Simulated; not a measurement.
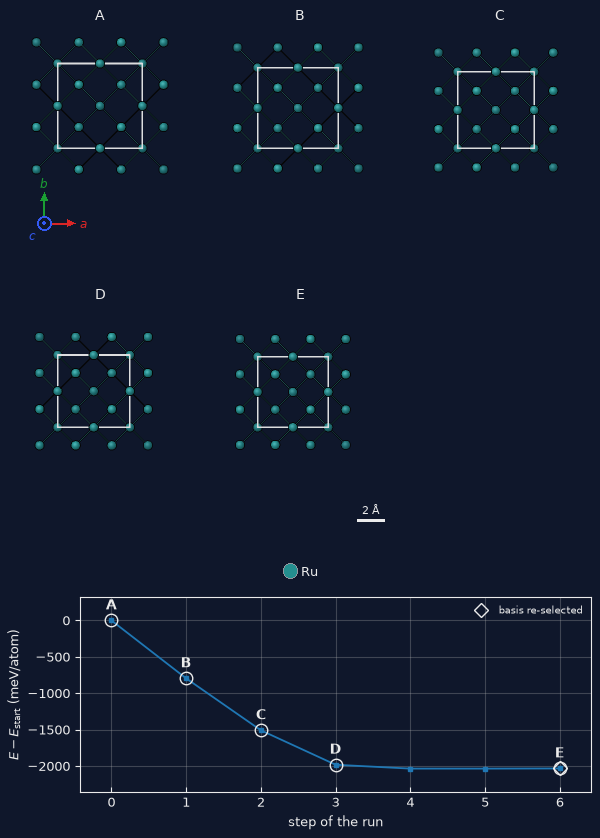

Frames of a relaxation of crystalline Ru (a generated structure, set up in Fd-3m) (coarse preliminary run), marked on the history of the run. A ball-and-stick model of the conventional cell (4 times the calculation's cell), seen along the c axis. Lengths and directions refer to the drawn axes.

Case: Ge → Ru on all its sites, cell and atoms relaxed.

Theory: DFT PBEsol, scalar-relativistic, plane waves, PAW.

The input:
```yaml
crystal:
  lattice:
    - [0.0, 3.2376298836, 3.2376298836]
    - [3.2376298836, 0.0, 3.2376298836]
    - [3.2376298836, 3.2376298836, 0.0]
  atoms:
    - { symbol: Ru, position: [0.5, 0.5, 0.5] }
    - { symbol: Ru, position: [0.75, 0.75, 0.75] }
basis:
  ecutwfc: 420
kpoints:
  mp_grid: { grid: [6, 6, 6] }
hamiltonian:
  xc: pbesol
scf:
  occupations: { method: gaussian, width: 0.1 }
output:
  forces: true
  stress: true
  eigenvalues: true
relax:
  adjacent_minimum: "off"
  f_tol: 0.05
  max_steps: 60
  cell: { stress_tol: 0.5 }
```

Run as
```bash
dft run input.yaml --threads 1 --pin off --max-ram 2560MiB --backend cpu --events-out ev --progress --plain --runs-dir out
```

### What happens along the run?

Over 5 accepted moves (6 points after the start) the energy falls by 2032 meV per atom. All forces vanish by symmetry, so only the cell relaxes. Pressure: −25.90 GPa at the start and 0.01 GPa at the end. The SCF was repeated once at an unchanged geometry on a basis and grid sized afresh for the cell, which shifted the energy by 2.1 meV per atom at most. The atoms keep their places relative to the cell (all moves are under 0.005 Å). The volume changes by −42.3 %, with a = b = c 6.475 → 5.391 Å (−16.8 %). Some distances before and after: Ru1–Ru2 2.804 → 2.334 Å. The space group stays Fd-3m (No. 227). Energy changes below include the shifts from bases selected anew. From step 0 to 1: volume −13.9 %, energy −795 meV per atom. From step 1 to 2: volume −14.6 %, energy −713 meV per atom. From step 2 to 3: volume −15.7 %, energy −473 meV per atom. From step 3 to 6: volume −6.9 %, energy −51.1 meV per atom.

```csv
step,"E − E(0), meV/atom","pressure, GPa","volume, Å³/atom",note
0,0.00,-25.90,33.938,
1,-795.20,-27.59,29.212,
2,-1508.51,-24.78,24.947,
3,-1981.23,-10.99,21.026,
4,-2034.34,0.60,19.517,
5,-2034.46,0.00,19.580,
6,-2032.35,0.01,19.580,"same geometry, new basis"
```

The PBEsol cell relaxation behind this (2 atoms in its input) needed 13 s on one thread of Intel Xeon Platinum 8259CL (Skylake/Cascade Lake), with a peak memory of 0.38 GiB. The host was shared with other jobs. The program was a development build.
